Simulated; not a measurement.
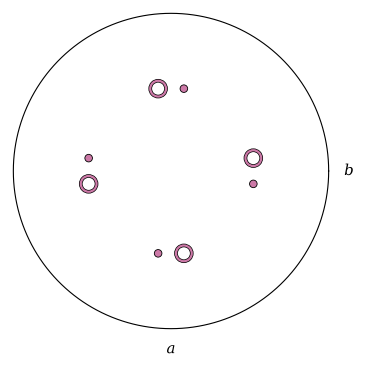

Stereographic projection: filled dots lie in the upper hemisphere, open rings in the lower. The c axis points at the viewer. The poles are all faces of one general form. Computed from the symmetry operations of a computed or model structure of composition TeO2.

Question: Identify the point group and its elements.

Answer: 422 (D4), order 8, tetragonal system: one fourfold axis, four twofold axes.

Question: Which physical properties does it allow?

Answer: It is not centrosymmetric; not polar, but piezoelectricity is allowed; it has proper rotations alone, so the crystal is chiral.

The PBE relaxation behind this (12 atoms in its input) needed 2.1 min of wall time on 4 threads of Arm Neoverse V1, with a peak memory of 0.7 GiB. The host was shared with other jobs. The program was a development build.
